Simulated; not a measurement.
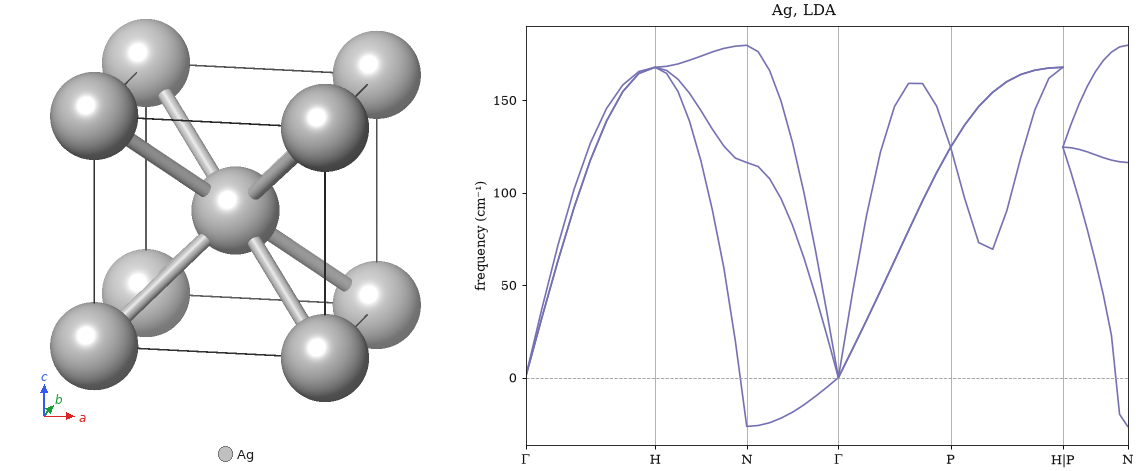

The figure shows the phonon dispersion along Γ–H–N–Γ–P–H|P–N for Ag, space group Im-3m (No. 229). Imaginary frequencies are drawn as negative. The conventional cell is drawn beside the plot.

Starting cell:
```cif
data_structure
_symmetry_space_group_name_H-M 'P 1'
_symmetry_Int_Tables_number 1
_cell_length_a 2.7744
_cell_length_b 2.7744
_cell_length_c 2.7744
_cell_angle_alpha 109.471
_cell_angle_beta 109.471
_cell_angle_gamma 109.471
_cell_volume 16.44
loop_
_atom_site_label
_atom_site_type_symbol
_atom_site_fract_x
_atom_site_fract_y
_atom_site_fract_z
_atom_site_occupancy
Ag1 Ag 0.00000 0.00000 0.00000 1
```

Calculation: harmonic phonon frequencies at points of high symmetry, interpolated from the force constants of a q mesh with the long-range term in polar insulators, imaginary frequencies are negative; plane waves with PAW datasets, Γ-centred k mesh. Level: LDA, no spin polarisation.

| setting | value |
| --- | --- |
| wave cutoff | 420 eV |
| k mesh | 20×20×20 |
| occupations | Fermi–Dirac |
| smearing width | 0.15 eV |
| volume relative to the relaxed cell | 1.02 |
| phonon method | linear response |
| q mesh | 2×2×2 |

This calculation gives: highest frequency on the path 179.7 cm⁻¹, lowest frequency at P 124.6 cm⁻¹ and lowest frequency on the path 26.4i cm⁻¹.

Now the cell is compressed by 2.0 % in volume, to 16.12 Å³/atom. What happens?

The highest frequency on the path rises from 179.7 to 189.7 cm⁻¹ (+5.6 %), the lowest frequency at P rises from 124.6 to 131.5 cm⁻¹ (+5.5 %) and the lowest frequency on the path goes from 26.4i to 25.7i cm⁻¹. The shift of the highest frequency on the path amounts to a Grüneisen parameter of 2.73. Both cells are dynamically unstable.

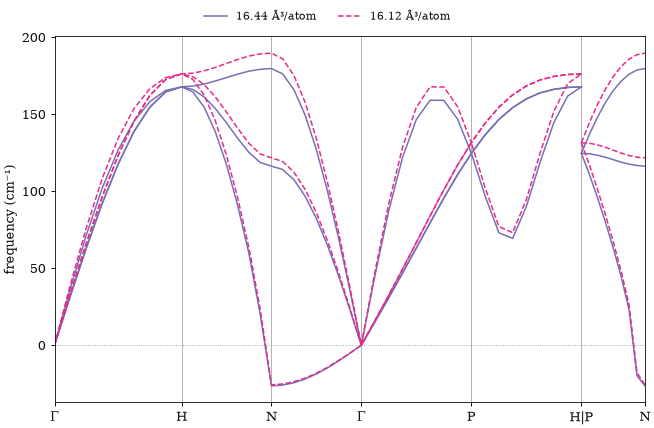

The two results together.

For both, limits of the calculation: levels loosely converged; metal sensitive to the k mesh; vibrations at or below zero.

Time and hardware: two timed runs behind this (LDA phonon) needed 1.7 min of wall time each, on one thread of Intel Xeon Platinum 8259CL (Skylake/Cascade Lake). Launch command: `dft run input.yaml --threads 1 --pin off --max-ram 3072MiB --backend cpu --events-out ev --progress --plain --runs-dir out`. The hosts were shared, and the program was a development build.
